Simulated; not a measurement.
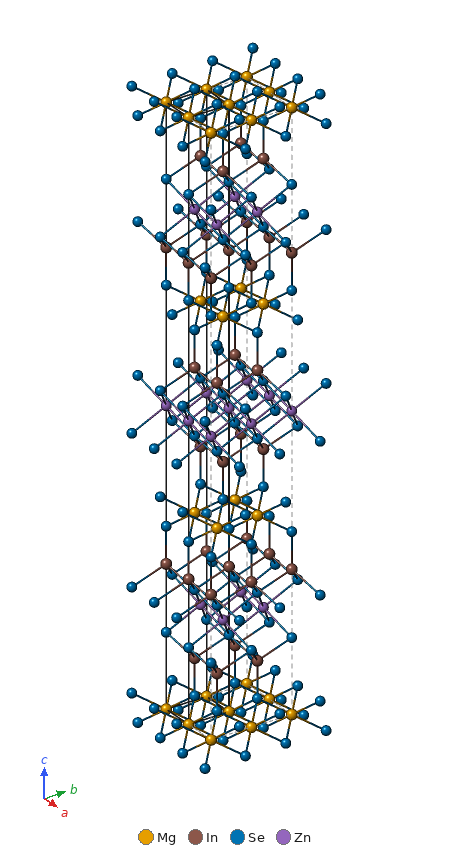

The figure gives a ball-and-stick picture of the atoms, viewed slightly off an axis. Solid lines give the conventional unit cell, repeated here 2×2×1 times. A few atoms beyond the faces are included.

Sticks mark In–Se up to 3.33 Å, Mg–Se up to 3.39 Å, Se–Zn up to 3.15 Å (cut-off distances).

The composition is MgZnIn2Se4.

Describe the environment of the Zn atoms.

Six Se in an octahedral arrangement.

To which atoms is each In bonded?

Each In has four Se in a distorted tetrahedral arrangement.

Is the bonded network molecular, chain-like, layered or three-dimensional?

The bonds build a three-dimensional framework.

Starting structure: a structure based on an entry of the Materials Project. The geometry comes from a coarse first relaxation with DFT PBE+D3(BJ), scalar-relativistic, plane waves, PAW.

Cost: the PBE+D3(BJ) cell relaxation behind this (8 atoms in its input) took 60 s on 2 threads of Intel Xeon Platinum 8488C (Sapphire Rapids), with a peak memory of 0.81 GiB. The host was shared with other jobs. The program was a development build.
